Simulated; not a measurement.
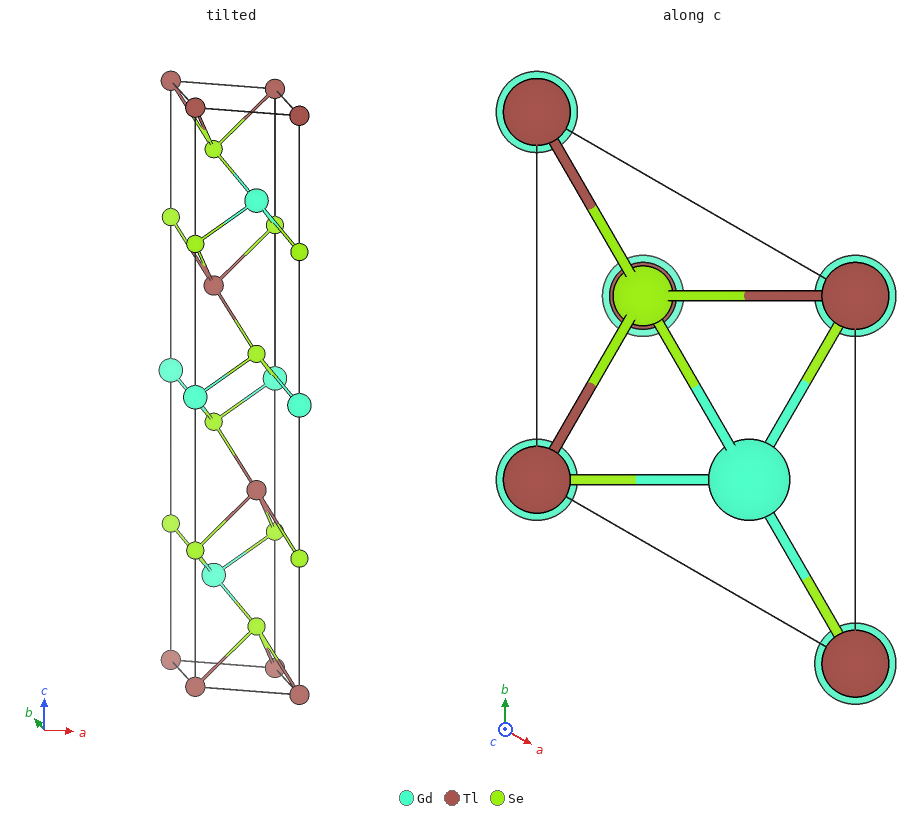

Shown here is a ball-and-stick view of the crystal, taken slightly off an axis and along the c axis. The wireframe shows the conventional unit cell.

Bonds shown: Gd–Se up to 3.66 Å, Se–Tl up to 3.44 Å (cut-off distances).

What ratio of elements does the structure have?

GdTlSe₂. The cell holds 3 Gd, 3 Tl, 6 Se, counting shared atoms by their share.

To which lattice type does it belong?

Rhombohedral (trigonal R) lattice; the crystal system is trigonal.

State the space group and its number.

R-3m (No. 166), with Gd on 3b, Tl on 3a and Se on 6c.

Its origin is a structure listed in the Materials Project. Earlier steps of the study may have refined or changed the cell and positions. An electronic-structure calculation with the program was run on it.

The run behind this (4 atoms in its input) took 5.1 min of wall time on 2 threads of Arm Neoverse V2, with a peak memory of 1.3 GiB. The host was shared, and the program was a development build.
